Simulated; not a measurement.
**Run report: Ti, single-point calculation (part 2 of 3)**

The same run, continued: Ti (slab, 6 atoms in the cell); DFT, r2SCAN, plane waves, PAW, spin-polarised; cutoff 549.7 eV, 9×9×1 k-mesh, Gaussian smearing of 0.1 eV, collinear spins. The structure derives from an entry of the Crystallography Open Database.

Geometry of the input (Å; fractional positions):
```
3.2518  0.0000  0.0000
0.0000  3.2518  0.0000
0.0000  0.0000  25.5036
Ti 0.5000  0.5000  0.3333
Ti 0.0000  0.0000  0.3970
Ti 0.5000  0.5000  0.4587
Ti 0.0000  0.0000  0.5224
Ti 0.5000  0.5000  0.5858
Ti 0.0000  0.0000  0.6458
```

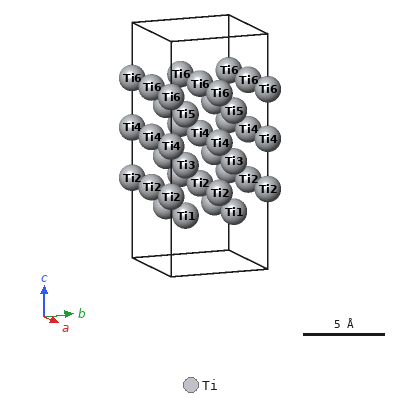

**Figure 1.** The structure (spheres-only view of the 2 × 2 repeat of the cell, with the vacuum cut short, seen slightly off an axis; atoms are numbered from 1 in the order of the input). An atom can appear more than once, as a periodic image.

**Output, continued**
```
SCF iter   1: F=—  HF=-15028.678954 eV  |F-HF|=—  |Δ(HF+E_count)|=         —  Δρ=3.82e-2 (↑3.82e-2 ↓2.65e-2)  dr2=1.10e2  dr2_τ=1.33e-1  dr2_m=5.84e-1  M=1.480 μB ∫|m|=1.549 μB  β_m=1.00  ethr=3.10e-3  p=-0.000 e·Å  D=-1.09e-5 V/Å  ΔV_dip=0.00 eV  dr2_dipole=5.40e0  V_vac-E_F(+/−)=8.37/8.37 eV  ⟨swp⟩=9.2  Hψ=6629  notcnv=0
Mixer restart at iter 1: flushing history
efield: sawtooth ramp at fractional position 0.9696 (placed from the atoms, in the widest stretch of the axis that holds none; the zero of the levels goes with the place), width 0.0400; the density the first Hamiltonian is built on has a dipole p = -0.000 e·Å; the dipole correction subtracts the counter field D = -1.09e-5 V/Å, which shifts the + side's vacuum level by +0.00 eV against the − side's; the planar-averaged density in the ramp window peaks in size at 2.0e-7 e/Å³
preconditioner: auto → LDOS  [metal: Δε(μ)=0.010 eV  Ē_g=3.229 eV  σ=0.100 eV  W_gap=0.06  n_scr=52 (ndim 8)  ℏωp=11.1 eV  f_vac=0.526  D(μ)=11.27/eV (n_scr^D=94)]
spin=Collinear: LDOS preconditioning applied to the charge; magnetization (m = ρ↑ − ρ↓) channel mixes plain (no charge-response kernel on spin).
SCF iter   2: F=—  HF=-15023.632859 eV  |F-HF|=—  |Δ(HF+E_count)|=    5.05e0  Δρ=1.84e-2 (↑1.84e-2 ↓1.81e-2)  dr2=4.21e1  dr2_τ=1.40e-2  dr2_m=1.37e-2  M=1.834 μB ∫|m|=1.913 μB  β_m=0.30  ethr=3.10e-3  p=-0.028 e·Å  D=-1.88e-2 V/Å  ΔV_dip=0.48 eV  dr2_dipole=9.13e-1  V_vac-E_F(+/−)=6.02/5.54 eV  ⟨swp⟩=5.4  Hψ=3443  notcnv=0  defer=78  κ⁻¹=1.0e0(r=1)
SCF iter   3: F=—  HF=-15022.167332 eV  |F-HF|=—  |Δ(HF+E_count)|=    1.47e0  Δρ=1.82e-2 (↑1.70e-2 ↓1.82e-2)  dr2=1.37e1  dr2_τ=2.74e-2  dr2_m=4.37e-1  M=2.081 μB ∫|m|=2.178 μB  β_m=1.00  ethr=3.10e-3  p=-0.055 e·Å  D=-3.69e-2 V/Å  ΔV_dip=0.94 eV  dr2_dipole=3.52e0  V_vac-E_F(+/−)=2.63/1.69 eV  ⟨swp⟩=6.4  Hψ=3931  notcnv=0  defer=72  κ⁻¹=1.1e-2(r=2)
SCF iter   4: F=—  HF=-15023.082203 eV  |F-HF|=—  |Δ(HF+E_count)|=   9.15e-1  Δρ=8.81e-3 (↑8.00e-3 ↓8.81e-3)  dr2=7.47e0  dr2_τ=7.96e-3  dr2_m=6.83e-3  M=2.094 μB ∫|m|=2.176 μB  β_m=1.00  ethr=3.10e-3  p=-0.007 e·Å  D=-4.56e-3 V/Å  ΔV_dip=0.12 eV  dr2_dipole=1.35e-1  V_vac-E_F(+/−)=4.25/4.13 eV  ⟨swp⟩=4.8  Hψ=2540  notcnv=0  defer=63  κ⁻¹=3.6e-3(r=3)
SCF iter   5: F=—  HF=-15023.092853 eV  |F-HF|=—  |Δ(HF+E_count)|=   1.06e-2  Δρ=2.89e-3 (↑2.76e-3 ↓2.89e-3)  dr2=1.22e-1  dr2_τ=4.81e-4  dr2_m=3.08e-3  M=2.210 μB ∫|m|=2.348 μB  β_m=1.00  ethr=3.10e-3  p=0.006 e·Å  D=4.10e-3 V/Å  ΔV_dip=-0.10 eV  dr2_dipole=4.90e-2  V_vac-E_F(+/−)=3.27/3.38 eV  ⟨swp⟩=3.2  Hψ=2070  notcnv=0  defer=57  κ⁻¹=3.6e-4(r=4)
SCF iter   6: F=—  HF=-15023.143670 eV  |F-HF|=—  |Δ(HF+E_count)|=         —  Δρ=3.48e-3 (↑3.48e-3 ↓3.36e-3)  dr2=6.27e-2  dr2_τ=1.10e-3  dr2_m=1.64e-2  M=2.238 μB ∫|m|=2.340 μB  β_m=1.00  ethr=1.69e-4  p=-0.003 e·Å  D=-2.21e-3 V/Å  ΔV_dip=0.06 eV  dr2_dipole=1.50e-2  V_vac-E_F(+/−)=3.41/3.36 eV  ⟨swp⟩=2.9  Hψ=2167  notcnv=0  defer=56  κ⁻¹=3.6e-4(r=4)
SCF iter   7: F=—  HF=-15023.178306 eV  |F-HF|=—  |Δ(HF+E_count)|=   3.46e-2  Δρ=3.47e-3 (↑3.14e-3 ↓3.47e-3)  dr2=5.64e-2  dr2_τ=1.12e-3  dr2_m=1.79e-2  M=2.481 μB ∫|m|=2.526 μB  β_m=1.00  ethr=8.71e-5  p=-0.009 e·Å  D=-5.72e-3 V/Å  ΔV_dip=0.15 eV  dr2_dipole=8.10e-3  V_vac-E_F(+/−)=3.37/3.22 eV  ⟨swp⟩=2.2  Hψ=1823  notcnv=0  defer=54  κ⁻¹=3.0e-5(r=5)
SCF iter   8: F=—  HF=-15023.218263 eV  |F-HF|=—  |Δ(HF+E_count)|=   4.00e-2  Δρ=4.09e-3 (↑3.58e-3 ↓4.09e-3)  dr2=7.01e-2  dr2_τ=1.69e-3  dr2_m=2.85e-2  M=2.927 μB ∫|m|=2.950 μB  β_m=1.00  ethr=7.83e-5  p=-0.012 e·Å  D=-7.97e-3 V/Å  ΔV_dip=0.20 eV  dr2_dipole=1.15e-3  V_vac-E_F(+/−)=3.35/3.15 eV  ⟨swp⟩=2.1  Hψ=1705  notcnv=0  defer=54  κ⁻¹=7.9e-6(r=6)
SCF iter   9: F=—  HF=-15023.196414 eV  |F-HF|=—  |Δ(HF+E_count)|=   2.18e-2  Δρ=3.62e-3 (↑3.14e-3 ↓3.62e-3)  dr2=8.07e-2  dr2_τ=1.24e-3  dr2_m=2.00e-2  M=2.568 μB ∫|m|=2.607 μB  β_m=1.00  ethr=7.83e-5  p=-0.012 e·Å  D=-8.05e-3 V/Å  ΔV_dip=0.21 eV  dr2_dipole=3.47e-3  V_vac-E_F(+/−)=3.34/3.14 eV  ⟨swp⟩=1.1  Hψ=1371  notcnv=0  defer=54  κ⁻¹=3.3e-7(r=7)
SCF iter  10: F=—  HF=-15023.188546 eV  |F-HF|=—  |Δ(HF+E_count)|=   7.87e-3  Δρ=3.08e-3 (↑2.57e-3 ↓3.08e-3)  dr2=1.70e-1  dr2_τ=8.00e-4  dr2_m=1.01e-2  M=1.921 μB ∫|m|=2.394 μB  β_m=1.00  ethr=7.83e-5  p=-0.018 e·Å  D=-1.24e-2 V/Å  ΔV_dip=0.32 eV  dr2_dipole=5.59e-4  V_vac-E_F(+/−)=3.30/2.98 eV  ⟨swp⟩=2.1  Hψ=1783  notcnv=0  defer=54  κ⁻¹=1.2e-7(r=8)
SCF iter  11: F=—  HF=-15023.206848 eV  |F-HF|=—  |Δ(HF+E_count)|=   1.83e-2  Δρ=2.60e-3 (↑2.13e-3 ↓2.60e-3)  dr2=1.08e-1  dr2_τ=6.16e-4  dr2_m=7.84e-3  M=1.740 μB ∫|m|=2.522 μB  β_m=1.00  ethr=7.83e-5  p=-0.018 e·Å  D=-1.21e-2 V/Å  ΔV_dip=0.31 eV  dr2_dipole=1.47e-2  V_vac-E_F(+/−)=3.36/3.05 eV  ⟨swp⟩=2.3  Hψ=1900  notcnv=0  defer=54  κ⁻¹=1.3e-7(r=8)
SCF iter  12: F=—  HF=-15023.211228 eV  |F-HF|=—  |Δ(HF+E_count)|=   4.38e-3  Δρ=1.52e-3 (↑1.52e-3 ↓1.33e-3)  dr2=7.87e-2  dr2_τ=2.41e-4  dr2_m=2.71e-3  M=0.696 μB ∫|m|=3.072 μB  β_m=1.00  ethr=7.83e-5  p=-0.016 e·Å  D=-1.06e-2 V/Å  ΔV_dip=0.27 eV  dr2_dipole=3.97e-2  V_vac-E_F(+/−)=3.45/3.18 eV  ⟨swp⟩=3.8  Hψ=3096  notcnv=0  defer=50  κ⁻¹=4.1e-7(r=8)
SCF iter  13: F=—  HF=-15023.215100 eV  |F-HF|=—  |Δ(HF+E_count)|=   3.87e-3  Δρ=1.20e-3 (↑1.20e-3 ↓9.83e-4)  dr2=1.27e-2  dr2_τ=1.21e-4  dr2_m=2.03e-3  M=0.925 μB ∫|m|=3.086 μB  β_m=1.00  ethr=7.83e-5  p=-0.009 e·Å  D=-6.00e-3 V/Å  ΔV_dip=0.15 eV  dr2_dipole=5.39e-3  V_vac-E_F(+/−)=3.46/3.30 eV  ⟨swp⟩=2.1  Hψ=1756  notcnv=0  defer=50  κ⁻¹=2.7e-6(r=8)
SCF iter  14: F=—  HF=-15023.216620 eV  |F-HF|=—  |Δ(HF+E_count)|=   1.52e-3  Δρ=1.05e-3 (↑1.05e-3 ↓1.03e-3)  dr2=6.07e-3  dr2_τ=1.11e-4  dr2_m=1.98e-3  M=1.097 μB ∫|m|=3.091 μB  β_m=1.00  ethr=1.76e-5  p=-0.006 e·Å  D=-3.77e-3 V/Å  ΔV_dip=0.10 eV  dr2_dipole=7.50e-5  V_vac-E_F(+/−)=3.43/3.34 eV  ⟨swp⟩=2.1  Hψ=1680  notcnv=0  defer=50  κ⁻¹=1.3e-4(r=8)
SCF iter  15: F=—  HF=-15023.223239 eV  |F-HF|=—  |Δ(HF+E_count)|=   6.62e-3  Δρ=1.06e-3 (↑1.06e-3 ↓9.46e-4)  dr2=5.99e-3  dr2_τ=1.18e-4  dr2_m=2.08e-3  M=1.077 μB ∫|m|=3.229 μB  β_m=1.00  ethr=8.43e-6  p=-0.005 e·Å  D=-3.20e-3 V/Å  ΔV_dip=0.08 eV  dr2_dipole=6.35e-4  V_vac-E_F(+/−)=3.40/3.32 eV  ⟨swp⟩=3.1  Hψ=2391  notcnv=0  defer=50  κ⁻¹=4.9e-4(r=8)
SCF iter  16: F=—  HF=-15023.224069 eV  |F-HF|=—  |Δ(HF+E_count)|=   8.30e-4  Δρ=9.34e-4 (↑9.34e-4 ↓9.09e-4)  dr2=5.96e-3  dr2_τ=9.86e-5  dr2_m=1.76e-3  M=1.254 μB ∫|m|=3.201 μB  β_m=1.00  ethr=8.33e-6  p=-0.005 e·Å  D=-3.29e-3 V/Å  ΔV_dip=0.08 eV  dr2_dipole=9.72e-4  V_vac-E_F(+/−)=3.37/3.29 eV  ⟨swp⟩=3.3  Hψ=2671  notcnv=0  defer=51  κ⁻¹=1.8e-3(r=7)
SCF iter  17: F=—  HF=-15023.227615 eV  |F-HF|=—  |Δ(HF+E_count)|=   3.55e-3  Δρ=1.06e-3 (↑1.06e-3 ↓9.65e-4)  dr2=4.59e-3  dr2_τ=1.26e-4  dr2_m=2.28e-3  M=1.101 μB ∫|m|=3.207 μB  β_m=1.00  ethr=8.28e-6  p=-0.006 e·Å  D=-3.78e-3 V/Å  ΔV_dip=0.10 eV  dr2_dipole=4.51e-4  V_vac-E_F(+/−)=3.38/3.28 eV  ⟨swp⟩=2.0  Hψ=1714  notcnv=0  defer=50
Mixer restart at iter 17: flushing history
SCF iter  18: F=—  HF=-15023.232444 eV  |F-HF|=—  |Δ(HF+E_count)|=   4.83e-3  Δρ=1.25e-3 (↑1.25e-3 ↓1.12e-3)  dr2=4.64e-3  dr2_τ=1.72e-4  dr2_m=3.19e-3  M=0.981 μB ∫|m|=3.265 μB  β_m=1.00  ethr=6.37e-6  p=-0.005 e·Å  D=-3.63e-3 V/Å  ΔV_dip=0.09 eV  dr2_dipole=5.68e-4  V_vac-E_F(+/−)=3.36/3.27 eV  ⟨swp⟩=2.1  Hψ=1719  notcnv=0  defer=50
SCF iter  19: F=—  HF=-15023.240120 eV  |F-HF|=—  |Δ(HF+E_count)|=   7.68e-3  Δρ=1.29e-3 (↑1.29e-3 ↓1.13e-3)  dr2=4.79e-3  dr2_τ=2.22e-4  dr2_m=3.30e-3  M=0.827 μB ∫|m|=3.368 μB  β_m=1.00  ethr=6.37e-6  p=-0.005 e·Å  D=-3.30e-3 V/Å  ΔV_dip=0.08 eV  dr2_dipole=3.36e-4  V_vac-E_F(+/−)=3.33/3.25 eV  ⟨swp⟩=2.9  Hψ=2393  notcnv=0  defer=51  κ⁻¹=1.0e0(r=1)
SCF iter  20: F=—  HF=-15023.242612 eV  |F-HF|=—  |Δ(HF+E_count)|=   2.49e-3  Δρ=1.21e-3 (↑1.21e-3 ↓1.11e-3)  dr2=4.95e-3  dr2_τ=3.50e-4  dr2_m=3.01e-3  M=0.798 μB ∫|m|=3.413 μB  β_m=1.00  ethr=6.37e-6  p=-0.005 e·Å  D=-3.31e-3 V/Å  ΔV_dip=0.08 eV  dr2_dipole=2.75e-4  V_vac-E_F(+/−)=3.35/3.26 eV  ⟨swp⟩=3.1  Hψ=2394  notcnv=0  defer=51
Mixer restart at iter 20: flushing history
SCF iter  21: F=—  HF=-15023.245722 eV  |F-HF|=—  |Δ(HF+E_count)|=   3.11e-3  Δρ=9.21e-4 (↑9.21e-4 ↓9.10e-4)  dr2=2.29e-3  dr2_τ=1.03e-4  dr2_m=1.88e-3  M=0.760 μB ∫|m|=3.490 μB  β_m=1.00  ethr=6.37e-6  p=-0.005 e·Å  D=-3.25e-3 V/Å  ΔV_dip=0.08 eV  dr2_dipole=1.35e-5  V_vac-E_F(+/−)=3.34/3.25 eV  ⟨swp⟩=2.4  Hψ=1790  notcnv=0  defer=50  κ⁻¹=1.0e0(r=1)
SCF iter  22: F=—  HF=-15023.247720 eV  |F-HF|=—  |Δ(HF+E_count)|=   2.00e-3  Δρ=7.42e-4 (↑7.42e-4 ↓6.97e-4)  dr2=9.81e-4  dr2_τ=6.33e-5  dr2_m=1.16e-3  M=0.751 μB ∫|m|=3.628 μB  β_m=1.00  ethr=3.18e-6  p=-0.005 e·Å  D=-3.09e-3 V/Å  ΔV_dip=0.08 eV  dr2_dipole=1.02e-4  V_vac-E_F(+/−)=3.32/3.24 eV  ⟨swp⟩=3.3  Hψ=2639  notcnv=0  defer=51  κ⁻¹=9.3e-2(r=2)
SCF iter  23: F=—  HF=-15023.249372 eV  |F-HF|=—  |Δ(HF+E_count)|=   1.65e-3  Δρ=7.04e-4 (↑7.04e-4 ↓5.66e-4)  dr2=6.94e-4  dr2_τ=4.99e-5  dr2_m=9.29e-4  M=0.800 μB ∫|m|=3.738 μB  β_m=1.00  ethr=1.36e-6  p=-0.004 e·Å  D=-2.86e-3 V/Å  ΔV_dip=0.07 eV  dr2_dipole=2.57e-4  V_vac-E_F(+/−)=3.31/3.24 eV  ⟨swp⟩=3.4  Hψ=2796  notcnv=0  defer=50  κ⁻¹=2.9e-2(r=3)
SCF iter  24: F=—  HF=-15023.250695 eV  |F-HF|=—  |Δ(HF+E_count)|=   1.32e-3  Δρ=6.72e-4 (↑6.72e-4 ↓5.12e-4)  dr2=7.18e-4  dr2_τ=4.35e-5  dr2_m=8.15e-4  M=0.875 μB ∫|m|=3.804 μB  β_m=1.00  ethr=9.63e-7  p=-0.004 e·Å  D=-2.56e-3 V/Å  ΔV_dip=0.07 eV  dr2_dipole=2.49e-4  V_vac-E_F(+/−)=3.30/3.24 eV  ⟨swp⟩=3.1  Hψ=2607  notcnv=0  defer=51  κ⁻¹=3.1e-3(r=4)
SCF iter  25: F=—  HF=-15023.251173 eV  |F-HF|=—  |Δ(HF+E_count)|=   4.78e-4  Δρ=6.52e-4 (↑6.52e-4 ↓5.07e-4)  dr2=7.39e-4  dr2_τ=4.18e-5  dr2_m=7.80e-4  M=0.905 μB ∫|m|=3.827 μB  β_m=1.00  ethr=9.63e-7  p=-0.004 e·Å  D=-2.38e-3 V/Å  ΔV_dip=0.06 eV  dr2_dipole=2.46e-4  V_vac-E_F(+/−)=3.30/3.24 eV  ⟨swp⟩=2.1  Hψ=1727  notcnv=0  defer=51  κ⁻¹=3.9e-4(r=5)
SCF iter  26: F=—  HF=-15023.252783 eV  |F-HF|=—  |Δ(HF+E_count)|=   1.61e-3  Δρ=5.63e-4 (↑5.63e-4 ↓4.49e-4)  dr2=6.50e-4  dr2_τ=3.16e-5  dr2_m=5.86e-4  M=1.017 μB ∫|m|=3.920 μB  β_m=1.00  ethr=9.63e-7  p=-0.002 e·Å  D=-1.44e-3 V/Å  ΔV_dip=0.04 eV  dr2_dipole=1.71e-4  V_vac-E_F(+/−)=3.30/3.27 eV  ⟨swp⟩=3.5  Hψ=2817  notcnv=0  defer=52  κ⁻¹=2.6e-4(r=6)
SCF iter  27: F=—  HF=-15023.254209 eV  |F-HF|=—  |Δ(HF+E_count)|=   1.43e-3  Δρ=2.89e-4 (↑2.89e-4 ↓2.40e-4)  dr2=1.95e-3  dr2_τ=5.89e-6  dr2_m=8.95e-5  M=1.216 μB ∫|m|=4.175 μB  β_m=1.00  ethr=9.03e-7  p=0.002 e·Å  D=1.07e-3 V/Å  ΔV_dip=-0.03 eV  dr2_dipole=9.85e-4  V_vac-E_F(+/−)=3.29/3.32 eV  ⟨swp⟩=4.4  Hψ=3224  notcnv=0  defer=51  κ⁻¹=2.1e-4(r=7)
SCF iter  28: F=—  HF=-15023.253923 eV  |F-HF|=—  |Δ(HF+E_count)|=   2.85e-4  Δρ=2.98e-4 (↑2.98e-4 ↓2.80e-4)  dr2=3.45e-3  dr2_τ=6.08e-6  dr2_m=7.24e-5  M=1.226 μB ∫|m|=4.210 μB  β_m=1.00  ethr=9.03e-7  p=0.001 e·Å  D=9.23e-4 V/Å  ΔV_dip=-0.02 eV  dr2_dipole=1.64e-3  V_vac-E_F(+/−)=3.29/3.31 eV  ⟨swp⟩=2.1  Hψ=1781  notcnv=0  defer=50  κ⁻¹=1.9e-4(r=8)
SCF iter  29: F=—  HF=-15023.252480 eV  |F-HF|=—  |Δ(HF+E_count)|=   1.44e-3  Δρ=7.31e-4 (↑5.25e-4 ↓7.31e-4)  dr2=6.90e-3  dr2_τ=4.68e-5  dr2_m=7.96e-4  M=1.413 μB ∫|m|=4.409 μB  β_m=1.00  ethr=9.03e-7  p=0.006 e·Å  D=4.26e-3 V/Å  ΔV_dip=-0.11 eV  dr2_dipole=3.65e-3  V_vac-E_F(+/−)=3.28/3.39 eV  ⟨swp⟩=4.2  Hψ=3087  notcnv=0  defer=50  κ⁻¹=1.4e-4(r=8)
SCF iter  30: F=—  HF=-15023.252932 eV  |F-HF|=—  |Δ(HF+E_count)|=   4.52e-4  Δρ=6.36e-4 (↑4.36e-4 ↓6.36e-4)  dr2=5.85e-3  dr2_τ=3.43e-5  dr2_m=5.66e-4  M=1.382 μB ∫|m|=4.386 μB  β_m=1.00  ethr=9.03e-7  p=0.006 e·Å  D=4.29e-3 V/Å  ΔV_dip=-0.11 eV  dr2_dipole=3.18e-3  V_vac-E_F(+/−)=3.28/3.39 eV  ⟨swp⟩=2.1  Hψ=1769  notcnv=0  defer=50  κ⁻¹=4.6e-4(r=8)
SCF iter  31: F=—  HF=-15023.253338 eV  |F-HF|=—  |Δ(HF+E_count)|=   4.06e-4  Δρ=5.41e-4 (↑4.18e-4 ↓5.41e-4)  dr2=2.77e-3  dr2_τ=2.80e-5  dr2_m=5.00e-4  M=1.385 μB ∫|m|=4.371 μB  β_m=1.00  ethr=9.03e-7  p=0.008 e·Å  D=5.21e-3 V/Å  ΔV_dip=-0.13 eV  dr2_dipole=1.46e-3  V_vac-E_F(+/−)=3.28/3.41 eV  ⟨swp⟩=1.8  Hψ=1573  notcnv=0  defer=50  κ⁻¹=3.0e-4(r=8)
SCF iter  32: F=—  HF=-15023.254396 eV  |F-HF|=—  |Δ(HF+E_count)|=   1.06e-3  Δρ=1.39e-4 (↑1.17e-4 ↓1.39e-4)  dr2=3.53e-4  dr2_τ=1.73e-6  dr2_m=2.93e-5  M=1.182 μB ∫|m|=4.173 μB  β_m=1.00  ethr=9.03e-7  p=0.007 e·Å  D=4.90e-3 V/Å  ΔV_dip=-0.12 eV  dr2_dipole=1.10e-4  V_vac-E_F(+/−)=3.28/3.40 eV  ⟨swp⟩=4.1  Hψ=2984  notcnv=0  defer=50  κ⁻¹=1.2e-4(r=8)
SCF iter  33: F=—  HF=-15023.254484 eV  |F-HF|=—  |Δ(HF+E_count)|=   8.80e-5  Δρ=3.98e-5 (↑3.98e-5 ↓3.47e-5)  dr2=2.52e-5  dr2_τ=1.27e-7  dr2_m=1.53e-6  M=1.221 μB ∫|m|=4.217 μB  β_m=1.00  ethr=4.90e-7  p=0.007 e·Å  D=4.76e-3 V/Å  ΔV_dip=-0.12 eV  dr2_dipole=7.02e-6  V_vac-E_F(+/−)=3.27/3.40 eV  ⟨swp⟩=2.9  Hψ=2391  notcnv=0  defer=50  κ⁻¹=1.1e-4(r=8)
SCF iter  34: F=—  HF=-15023.254494 eV  |F-HF|=—  |Δ(HF+E_count)|=   1.04e-5  Δρ=2.64e-5 (↑2.49e-5 ↓2.64e-5)  dr2=1.26e-5  dr2_τ=6.42e-8  dr2_m=9.37e-7  M=1.233 μB ∫|m|=4.227 μB  β_m=1.00  ethr=3.51e-8  p=0.008 e·Å  D=5.23e-3 V/Å  ΔV_dip=-0.13 eV  dr2_dipole=2.33e-6  V_vac-E_F(+/−)=3.27/3.41 eV  ⟨swp⟩=3.4  Hψ=2788  notcnv=0  defer=50  κ⁻¹=6.0e-5(r=8)
SCF iter  35: F=—  HF=-15023.254501 eV  |F-HF|=—  |Δ(HF+E_count)|=   7.10e-6  Δρ=3.39e-5 (↑2.90e-5 ↓3.39e-5)  dr2=2.72e-6  dr2_τ=1.22e-7  dr2_m=2.22e-6  M=1.224 μB ∫|m|=4.212 μB  β_m=1.00  ethr=1.75e-8  p=0.008 e·Å  D=5.53e-3 V/Å  ΔV_dip=-0.14 eV  dr2_dipole=2.65e-9  V_vac-E_F(+/−)=3.27/3.41 eV  ⟨swp⟩=3.6  Hψ=2781  notcnv=0  defer=50  κ⁻¹=3.3e-5(r=8)
SCF iter  36: F=—  HF=-15023.254505 eV  |F-HF|=—  |Δ(HF+E_count)|=   3.55e-6  Δρ=1.79e-5 (↑1.57e-5 ↓1.79e-5)  dr2=6.37e-7  dr2_τ=3.25e-8  dr2_m=6.11e-7  M=1.231 μB ∫|m|=4.217 μB  β_m=1.00  ethr=3.78e-9  p=0.009 e·Å  D=5.74e-3 V/Å  ΔV_dip=-0.15 eV  dr2_dipole=2.57e-7  V_vac-E_F(+/−)=3.27/3.42 eV  ⟨swp⟩=3.5  Hψ=2805  notcnv=0  defer=50  κ⁻¹=1.5e-5(r=8)
```

Cost: the run behind this (6 atoms in its input) took 2.5 min of wall time on 2 threads of Intel Xeon Platinum 8488C (Sapphire Rapids), with a peak memory of 3.1 GiB. Command: `dft run input.yaml --threads 2 --pin off --max-ram 5120MiB --backend cpu --events-out ev --progress --plain --runs-dir out`. The host was shared, and the program was a development build.
